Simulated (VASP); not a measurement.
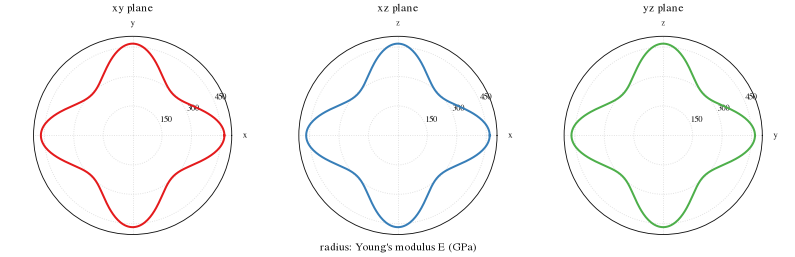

The figure shows the Young's modulus as a function of direction in the xy, xz and yz planes for KTaO₃, space group Pm-3m (No. 221).

Structure:
```xyz
5
Lattice="3.9589 0.0000 0.0000 0.0000 3.9589 0.0000 0.0000 0.0000 3.9589" Properties=species:S:1:pos:R:3 pbc="T T T"
K     1.9795    1.9795    1.9795
Ta    0.0000    0.0000    0.0000
O     1.9795    0.0000    0.0000
O     0.0000    1.9795    0.0000
O     0.0000    0.0000    1.9795
```

How it was computed, with VASP 6.6.1: plane-wave DFT, no spin polarisation; elastic constants in Voigt order on the axes of the given cell. Level: LDA.

k mesh 8×8×8; occupations Gaussian; smearing width 0.03 eV; potentials VASP PAW LDA potentials, recommended; wave cutoff 600 eV; read at relaxed atoms.

The cell shown is the relaxed one, at which the result was read.

> Between which limits does E lie over all directions?

Over all directions E runs from 261 to 467 GPa, a ratio of 1.79.

> What is E along the Cartesian axes and along their diagonal?

E is 467 GPa along x, y and z alike, and 261 GPa along the body diagonal x + y + z.

Run time: the LDA elastic-constant run behind this (5 atoms in its input) took 44 min of wall time on one MPI rank of AMD EPYC 9R14 (Zen 4). Command: `mpirun -np 1 vasp_std > vasp.out`. The host was shared with other jobs, which can slow a run.
